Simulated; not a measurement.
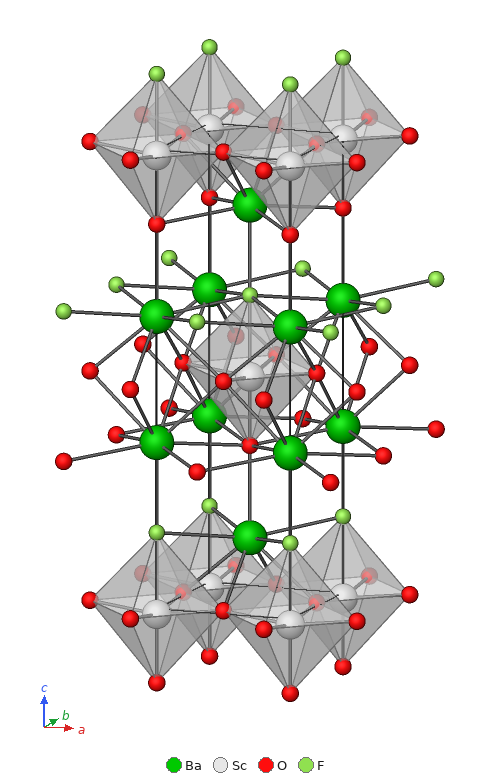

Polyhedral representation of a periodic structure, projected slightly off an axis. Atoms at the boundary of the conventional unit cell (the box) are drawn once for each face, edge or corner they touch. Some atoms of the next cells are drawn as well.

Ba₂ScO₃F, space group I4mm (No. 107), a = 4.147 Å, b = 4.147 Å, c = 13.527 Å, α = 90.00°, β = 90.00°, γ = 90.00°. The model was built from a structure listed in the Materials Project. Earlier steps of the study, as a rule a relaxation of our own, may have changed the cell and positions, so they can lie some per cent off the listed ones. A calculation with the program used it as input.

This one geometry was computed with an electronic-structure code (DFT, plane waves, PAW) at five levels of theory: r2SCAN, PBE0, HSE06, PBE with spin-orbit coupling and PBE. It was relaxed beforehand with r2SCAN.

Question: Which level gives the highest pressure at this volume, and what does that say about its equilibrium volume?

Answer: Highest: PBE with spin-orbit coupling (1.9 GPa) and PBE (1.9 GPa), which points to the largest equilibrium volume. Lowest, with the smallest volume: r2SCAN (0.0 GPa), PBE0 (-0.4 GPa) and HSE06 (-0.4 GPa). Levels within 0.5 GPa of each other can't be told apart.

Question: How does the band gap change with the level of theory?

Answer: PBE: a gap of 3.65 eV, indirect; PBE with spin-orbit coupling: a gap of 3.65 eV, indirect; r2SCAN: a gap of 4.01 eV, indirect; HSE06: a gap of 5.03 eV, indirect; PBE0: a gap of 5.77 eV, indirect.

Question: Collect the results in a table.

Answer:
| level | cutoff (eV) | k-mesh of the run's cell | gap (eV) | pressure (GPa) |
| --- | --- | --- | --- | --- |
| r2SCAN | 500 | 8×8×8 | 4.01 | 0.0 |
| PBE0 | 420 | 6×6×6 | 5.77 | -0.4 |
| HSE06 | 420 | 6×6×6 | 5.03 | -0.4 |
| PBE with spin-orbit coupling | 420 | 8×8×8 | 3.65 | 1.9 |
| PBE | 420 | 8×8×8 | 3.65 | 1.9 |

Gaps are taken on the k-mesh, the band path or extra points of each run.

Cost: 5 timed runs behind this (inputs of 7 atoms) took 12 s to 5.4 min of wall time each (median 52 s), on 4 threads of Arm Neoverse V2. Of these: PBE band structure, 12 s; r2SCAN single point, 17 s; HSE06 single point, 5.4 min; PBE0 single point, 5.4 min. Launch command: `dft run input.yaml --threads 4 --pin off --max-ram 5529MiB --backend cpu --events-out ev --progress --plain --runs-dir out`. The times give a sense of scale, and aren't a controlled comparison. The hosts were shared, so the times are rough. The program was a development build.
